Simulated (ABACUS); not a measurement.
# Geometry relaxation, with input and output: Ir (part 1 of 2)

Ir (1 atom in the cell), computed with Kohn-Sham DFT of a periodic cell, r2SCAN, SG15 ONCV 1.2 PBE, no spin polarisation (ABACUS 3.10.1).

The structure derives from an entry of the Crystallography Open Database.

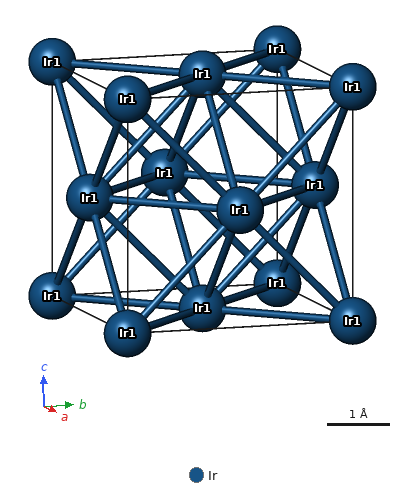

**Figure 1.** The structure as given in the input (ball-and-stick view of the cell 4 times as large as that of the calculation, set on its symmetry axes, seen slightly off an axis; atoms are numbered from 1 in the order of the input).

### Summary

```tsv
quantity	value
outcome	converged
space group (tolerance 0.01 Å)	Fm-3m (225)
electrons treated	17
free energy	−2890.6887 eV
Fermi energy	25.539 eV
gap on the k-point mesh	none (metallic)
pressure	−0.01 GPa
final volume	14.22 Å³
largest force (length of the vector) at the end	under 0.001 eV/Å
final cell	a = 2.720 Å, b = 2.720 Å, c = 2.720 Å, α = 60.00°, β = 60.00°, γ = 60.00°
hardware	4 threads of Intel Xeon (Sapphire Rapids), 16 GiB of memory available, shared host
```

Spin–orbit coupling is left out, which matters for Ir.

### Input file
```python
"""Relaxation by an ASE optimiser with ABACUS as a small file-based calculator."""
import re
import subprocess
import numpy as np
from ase.calculators.calculator import Calculator, all_changes
from ase.filters import FrechetCellFilter
from ase.io import read
from ase.optimize import BFGSLineSearch
from ase.stress import full_3x3_to_voigt_6_stress
from ase.units import Bohr, GPa

atoms = read("Ir.cif")
atoms = atoms[(-atoms.numbers).argsort(kind="stable")]  # ABACUS lists atoms element by element
pseudo = {'Ir': 'Ir_ONCV_PBE-1.2.upf'}
orbital = {}
magmoms = None
kmesh = [8, 8, 8]
params = {
    'suffix': 'Ir',
    'calculation': 'scf',
    'basis_type': 'pw',
    'pseudo_dir': './',
    'symmetry': 1,
    'dft_functional': 'MGGA_X_R2SCAN+MGGA_C_R2SCAN',
    'ecutwfc': 79,
    'pseudo_rcut': 10,
    'nspin': 1,
    'nbands': 13,
    'ks_solver': 'dav',
    'smearing_method': 'fd',
    'smearing_sigma': 0.00367493,
    'scf_thr': 1e-08,
    'scf_nmax': 100,
    'mixing_type': 'broyden',
    'mixing_beta': 0.7,
    'cal_force': 1,
    'cal_stress': 1,
    'mixing_tau': 1,
    'kpar': 4,
}


def write_input(atoms):
    symbols = atoms.get_chemical_symbols()
    elements = list(dict.fromkeys(symbols))
    lines = ["ATOMIC_SPECIES"] + [f"{e} {atoms.get_masses()[symbols.index(e)]:.4f} {pseudo[e]}" for e in elements]
    if orbital:
        lines += ["", "NUMERICAL_ORBITAL"] + [orbital[e] for e in elements]
    lines += ["", "LATTICE_CONSTANT", f"{1 / Bohr:.10f}", "", "LATTICE_VECTORS"]
    lines += [" ".join(f"{x:.10f}" for x in v) for v in atoms.cell]
    lines += ["", "ATOMIC_POSITIONS", "Direct"]
    for e in elements:
        lines += ["", e, "0.0", str(symbols.count(e))]
        for i, p in enumerate(atoms.get_scaled_positions(wrap=False)):
            if symbols[i] == e:
                mag = "" if magmoms is None else " mag " + " ".join(str(x) for x in (magmoms[i] if isinstance(magmoms[i], list) else [magmoms[i]]))
                lines.append(" ".join(f"{x:.10f}" for x in p) + " 1 1 1" + mag)
    open("STRU", "w").write("\n".join(lines) + "\n")
    open("KPT", "w").write("K_POINTS\n0\nGamma\n%d %d %d 0 0 0\n" % tuple(kmesh))
    open("INPUT", "w").write("INPUT_PARAMETERS\n" + "".join(f"{k:<20s}{v}\n" for k, v in params.items()))


class Abacus(Calculator):
    implemented_properties = ["energy", "free_energy", "forces", "stress"]

    def calculate(self, atoms=None, properties=("energy",), system_changes=all_changes):
        super().calculate(atoms, properties, system_changes)
        write_input(self.atoms)
        subprocess.run(['mpirun', '-np', '4', 'abacus'], check=True)
        log = open("OUT.Ir/running_scf.log").read()
        if "charge density convergence is achieved" not in log:
            raise RuntimeError("SCF not converged")
        rows = lambda title, n: np.array([l.split()[-3:] for l in log.split(title)[-1].split("\n")[2:2 + n]], float)
        energy = float(re.findall(r"FINAL_ETOT_IS (\S+)", log)[-1])
        stress = -rows("TOTAL-STRESS", 3) / 10 * GPa  # ABACUS prints kbar, compression positive
        self.results = dict(energy=energy, free_energy=energy, forces=rows("TOTAL-FORCE", len(self.atoms)), stress=full_3x3_to_voigt_6_stress(stress))


atoms.calc = Abacus()
opt = BFGSLineSearch(FrechetCellFilter(atoms), logfile="opt.log", trajectory="relax.traj")
print("optimiser converged:", opt.run(fmax=0.03, steps=60))
```

### File Ir.cif
```
data_Ir
_cell_length_a 2.70906750
_cell_length_b 2.70906750
_cell_length_c 2.70906750
_cell_angle_alpha 60.00000000
_cell_angle_beta 60.00000000
_cell_angle_gamma 60.00000000
_space_group_name_H-M_alt 'P1'
_space_group_name_Hall 'P 1'
_space_group_IT_number 1
loop_
_space_group_symop_operation_xyz
'x,y,z'
loop_
_atom_site_label
_atom_site_type_symbol
_atom_site_symmetry_multiplicity
_atom_site_Wyckoff_symbol
_atom_site_fract_x
_atom_site_fract_y
_atom_site_fract_z
_atom_site_occupancy
Ir1 Ir 1 a 0.0000000000 0.0000000000 0.0000000000 1
```

### File INPUT
```
INPUT_PARAMETERS
suffix              Ir
calculation         scf
basis_type          pw
pseudo_dir          ./
symmetry            1
dft_functional      MGGA_X_R2SCAN+MGGA_C_R2SCAN
ecutwfc             79
pseudo_rcut         10
nspin               1
nbands              13
ks_solver           dav
smearing_method     fd
smearing_sigma      0.00367493
scf_thr             1e-08
scf_nmax            100
mixing_type         broyden
mixing_beta         0.7
cal_force           1
cal_stress          1
mixing_tau          1
kpar                4
```

### File STRU
```
ATOMIC_SPECIES
Ir 192.2170 Ir_ONCV_PBE-1.2.upf

LATTICE_CONSTANT
1.8897261258

LATTICE_VECTORS
2.7196598491 0.0000000000 0.0000000000
1.3598299246 2.3552945190 0.0000000000
1.3598299246 0.7850981730 2.2205929681

ATOMIC_POSITIONS
Direct

Ir
0.0
1
0.0000000000 0.0000000000 0.0000000000 1 1 1
```

### File KPT
```
K_POINTS
0
Gamma
8 8 8 0 0 0
```

Command:
```bash
OMP_NUM_THREADS=1 python run_abacus.py > log
```

### Output
```
ABACUS v3.10.1

               Atomic-orbital Based Ab-initio Computation at UStc

 ------------------------------------------------------------------------------------

 READING GENERAL INFORMATION
                           global_out_dir = OUT.Ir/
                           global_in_card = INPUT
                               pseudo_dir = ./
                              orbital_dir =
                                    DSIZE = 4
                                    GSIZE = 1

 READING UNITCELL INFORMATION
                                    ntype = 1
                  lattice constant (Bohr) = 1.88973
              lattice constant (Angstrom) = 1

 READING ATOM TYPE 1
                               atom label = Ir
                      L=0, number of zeta = 1
                      L=1, number of zeta = 1
                      L=2, number of zeta = 1
             number of atom for this type = 1

                        TOTAL ATOM NUMBER = 1
DIRECT COORDINATES
    atom                   x                   y                   z     mag                  vx                  vy                  vz
taud_Ir1            0.0000000000        0.0000000000        0.0000000000  0.0000        0.0000000000        0.0000000000        0.0000000000

                          Volume (Bohr^3) = 95.9899
                             Volume (A^3) = 14.2242

 Lattice vectors: (Cartesian coordinate: in unit of a_0)
             +2.71966                  +0                  +0
             +1.35983            +2.35529                  +0
             +1.35983           +0.785098            +2.22059
 Reciprocal vectors: (Cartesian coordinate: in unit of 2 pi/a_0)
            +0.367693           -0.212288            -0.15011
                   -0           +0.424575            -0.15011
                   +0                  -0            +0.45033
 The esolver type has been set to : ksdft_pw

                PAO radial cut off (Bohr) = 10

 Read in pseudopotential file is Ir_ONCV_PBE-1.2.upf
                     pseudopotential type = NC
          exchange-correlation functional = PBE
                 nonlocal core correction = 0
                        valence electrons = 17
                                     lmax = 3
                           number of zeta = 0
                     number of projectors = 8
                           L of projector = 0
                           L of projector = 0
                           L of projector = 1
                           L of projector = 1
                           L of projector = 2
                           L of projector = 2
                           L of projector = 3
                           L of projector = 3
 XC functional updated to : MGGA_X_R2SCAN+MGGA_C_R2SCAN
          exchange-correlation functional = MGGA_X_R2SCAN+MGGA_C_R2SCAN
     initial pseudo atomic orbital number = 0

 SETUP THE ELECTRONS NUMBER
            electron number of element Ir = 17
      total electron number of element Ir = 17
            AUTOSET number of electrons:  = 17
                           occupied bands = 9
                                   NBANDS = 13
                                   NLOCAL = 9

%%%%%%%%%%%%%%%%%%%%%%%%%%%%%%%%%%%%%%%%%%%%%%%%%%%%%%%%%%%%%%%%%%%%%%%%%%%%%%%%%%%%%%%%%%%%%%%%%%%%%%%%%%
 Warning: the number of valence electrons in pseudopotential > 9 for Ir: [Xe] 4f14 5d7 6s2
 Pseudopotentials with additional electrons can yield (more) accurate outcomes, but may be less efficient.
 If you're confident that your chosen pseudopotential is appropriate, you can safely ignore this warning.
%%%%%%%%%%%%%%%%%%%%%%%%%%%%%%%%%%%%%%%%%%%%%%%%%%%%%%%%%%%%%%%%%%%%%%%%%%%%%%%%%%%%%%%%%%%%%%%%%%%%%%%%%%

 SETUP THE PLANE WAVE BASIS
 energy cutoff for charge/potential (unit:Ry) = 316
            fft grid for charge/potential = [ 30, 30, 30 ]
                        fft grid division = [ 1, 1, 1 ]
        big fft grid for charge/potential = [ 30, 30, 30 ]
                                     nbxx = 27000
                                     nrxx = 27000

 SETUP PLANE WAVES FOR CHARGE/POTENTIAL
                    number of plane waves = 9185
                         number of sticks = 583

 PARALLEL PW FOR CHARGE/POTENTIAL
     PROC   COLUMNS(POT)             PW
        1            583           9185
 --------------- sum -------------------
        1            583           9185
                            number of |g| = 143
                                  max |g| = 28.3916
                                  min |g| = 0

----------- Double Check Mixing Parameters Begin ------------
mixing_type: broyden
mixing_beta: 0.7
mixing_gg0: 1
mixing_gg0_min: 0.1
mixing_ndim: 8
----------- Double Check Mixing Parameters End ------------

 LATTICE VECTORS: (CARTESIAN COORDINATE: IN UNIT OF A0)
             +2.71966                  +0                  +0
             +1.35983            +2.35529                  +0
             +1.35983           +0.785098            +2.22059
                       right hand lattice = 1
                                   NORM_A = 2.71966
                                   NORM_B = 2.71966
                                   NORM_C = 2.71966
                           ALPHA (DEGREE) = 60
                           BETA  (DEGREE) = 60
                           GAMMA (DEGREE) = 60

 The lattice vectors have been changed (STRU_SIMPLE.cif)

(for optimal symmetric configuration:)
                             BRAVAIS TYPE = 3
                     BRAVAIS LATTICE NAME = 03. Cubic F (face-centered)
                                    ibrav = 3
                                    IBRAV = 3
                                  BRAVAIS = FACE CENTERED CUBIC
                       LATTICE CONSTANT A = 3.84618
Original cell was already a primitive cell.
                        ROTATION MATRICES = 48
              PURE POINT GROUP OPERATIONS = 48
                   SPACE GROUP OPERATIONS = 48
                              POINT GROUP = O_h
               POINT GROUP IN SPACE GROUP = O_h

 SETUP K-POINTS
                                    nspin = 1
                   Input type of k points = Monkhorst-Pack(Gamma)
                                   nkstot = 512
                       right hand lattice = 1
(for reciprocal lattice: )
                             BRAVAIS TYPE = 2
                     BRAVAIS LATTICE NAME = 02. Cubic I (body-centered)
                                    ibrav = 2
                       right hand lattice = 1
(for k-lattice: )
                             BRAVAIS TYPE = 2
                     BRAVAIS LATTICE NAME = 02. Cubic I (body-centered)
                                    ibrav = 2
                       right hand lattice = 1
                        ROTATION MATRICES = 48
                               nkstot_ibz = 29
K-POINTS REDUCTION ACCORDING TO SYMMETRY
     IBZ    DIRECT_X    DIRECT_Y    DIRECT_Z  WEIGHT  ibz2bz
       1  0.00000000  0.00000000  0.00000000  0.0020       0
       2  0.12500000  0.12500000  0.12500000  0.0156       1
       3  0.25000000  0.25000000  0.25000000  0.0156       2
       4  0.37500000  0.37500000  0.37500000  0.0156       3
       5  0.50000000  0.50000000  0.50000000  0.0078       4
       6  0.12500000  0.12500000  0.00000000  0.0117       9
       7  0.25000000  0.25000000  0.12500000  0.0469      10
       8  0.37500000  0.37500000  0.25000000  0.0469      11
       9  0.50000000  0.50000000  0.37500000  0.0469      12
      10  0.50000000  0.37500000  0.37500000  0.0469      13
      11  0.37500000  0.25000000  0.25000000  0.0469      14
      12  0.12500000  0.12500000  0.25000000  0.0234      15
      13  0.25000000  0.25000000  0.00000000  0.0117      18
      14  0.37500000  0.37500000  0.12500000  0.0469      19
      15  0.50000000  0.50000000  0.25000000  0.0469      20
      16 -0.37500000  0.37500000  0.37500000  0.0469      21
      17  0.50000000  0.25000000  0.25000000  0.0234      22
      18  0.37500000  0.37500000  0.00000000  0.0117      27
      19  0.50000000  0.50000000  0.12500000  0.0469      28
      20 -0.25000000  0.37500000  0.37500000  0.0234      29
      21  0.50000000  0.50000000  0.00000000  0.0059      36
      22  0.37500000  0.25000000  0.12500000  0.0469      83
      23  0.50000000  0.37500000  0.25000000  0.0938      84
      24  0.50000000  0.37500000 -0.37500000  0.0469      85
      25  0.50000000  0.37500000  0.12500000  0.0469      92
      26  0.50000000  0.37500000 -0.25000000  0.0938      93
      27 -0.37500000  0.37500000  0.25000000  0.0469      94
      28 -0.12500000  0.50000000  0.37500000  0.0234     101
      29  0.50000000  0.25000000 -0.25000000  0.0117     166

                               nkstot now = 29
[... K-POINTS DIRECT COORDINATES: 29 rows ...]

           k-point number in this process = 8
       minimum distributed K point number = 7
[... stars of the k points ...]

[... K-POINTS CARTESIAN COORDINATES: 8 rows ...]

[... K-POINTS DIRECT COORDINATES: 8 rows ...]

 SETUP PLANE WAVES FOR WAVE FUNCTIONS
     energy cutoff for wavefunc (unit:Ry) = 79
              fft grid for wave functions = [ 30, 30, 30 ]
                    number of plane waves = 1459
                         number of sticks = 163

 PARALLEL PW FOR WAVE FUNCTIONS
     PROC   COLUMNS(POT)             PW
        1            163           1459
 --------------- sum -------------------
        1            163           1459
```
